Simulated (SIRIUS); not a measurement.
```
Zr C
1.0
     2.36500   -2.36500    0.00000
     0.00000    0.00000   -4.73000
     2.36500    2.36500    0.00000
Zr C
2 2
Direct
  0.00000 0.50000 0.00233
  0.50000 0.00000 0.50233
  0.50022 0.50086 0.51663
  0.00022 0.00086 0.01663
```

Space group Imm2 (the symbol depends on the tolerance); not relaxed (largest force 0.3 eV/Å).

Method: Kohn-Sham DFT of a periodic cell, PBEsol, all-electron FP-LAPW in SIRIUS 7.12.0.

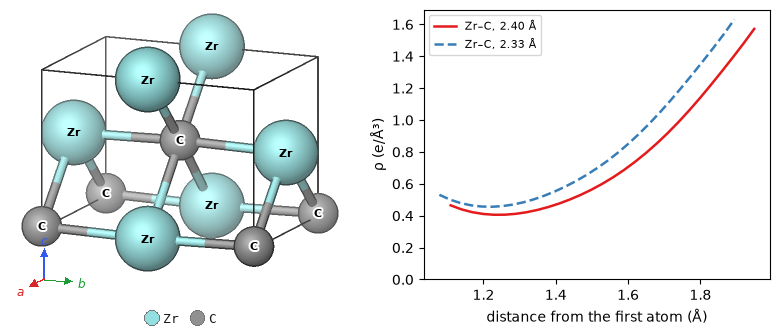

ZrC. Total electron density along straight lines between neighbouring atoms. The curves leave out the atomic cores. The structure is drawn too.

### What can be read from the curves?

Zr–C (2.40 Å): ρ is about 0.41 e/Å³ halfway.
Zr–C (2.33 Å): the density is about 0.47 e/Å³ at the midpoint.

A run of the PBEsol single point behind this (2 atoms in its input) took 7.8 min on one thread of Intel Xeon Platinum 8259CL (Skylake/Cascade Lake). The host was shared with other jobs, which can slow a run.
